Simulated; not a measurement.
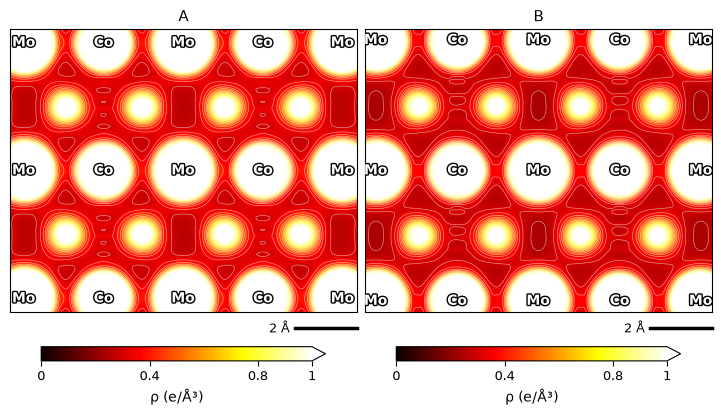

Co$_{3}$Mo. The valence charge density (pseudo) of two cells that differ in size, on the (100) plane of each (indices in the axes of the calculation cell), at one length scale and on one colour scale; one has 11.7 and the other 12.4 Å³ an atom.

Level of theory: Kohn-Sham DFT of a periodic cell, PBEsol, built-in PAW.

Core electrons are frozen (PAW), and the valence fields are smoothed inside the atomic spheres.

The larger cell:

```yaml
crystal:
  lattice:
    - [5.22501, 0.00000, 0.00000]
    - [-2.61250, 4.52499, 0.00000]
    - [0.00000, 0.00000, 4.19316]
  atoms:
    - { symbol: Mo, position: [0.66667, 0.33333, 0.75000] }
    - { symbol: Mo, position: [0.33333, 0.66667, 0.25000] }
    - { symbol: Co, position: [0.67460, 0.83730, 0.75000] }
    - { symbol: Co, position: [0.83730, 0.16270, 0.25000] }
    - { symbol: Co, position: [0.16270, 0.32540, 0.75000] }
    - { symbol: Co, position: [0.32540, 0.16270, 0.25000] }
    - { symbol: Co, position: [0.16270, 0.83730, 0.75000] }
    - { symbol: Co, position: [0.83730, 0.67460, 0.25000] }
```

The smaller cell: a = 5.125 Å, b = 5.125 Å, c = 4.112 Å, α = 90.00°, β = 90.00°, γ = 120.00°.

**Which panel shows the smaller cell, and what does the compression change?**

Panel A is the smaller cell, by 6 % in volume. From the larger cell to the smaller, Co–Mo goes from 2.61 to 2.56 Å, and the density at its midpoint from 0.38 to 0.4 e/Å³; the pressure goes from −25 to −14 GPa.

Timing: of two timed runs behind this (PBEsol single point; inputs of 8 atoms), the shorter took 5.9 s of wall time and the longer 6.2 s, on 4 threads of AMD EPYC 9R45 (Zen 5). Launch command: `dft run input.yaml --threads 4 --pin off --max-ram 11264MiB --backend cpu --events-out ev --progress --plain --runs-dir out`. The hosts were shared, so the times are rough. The program was a development build.
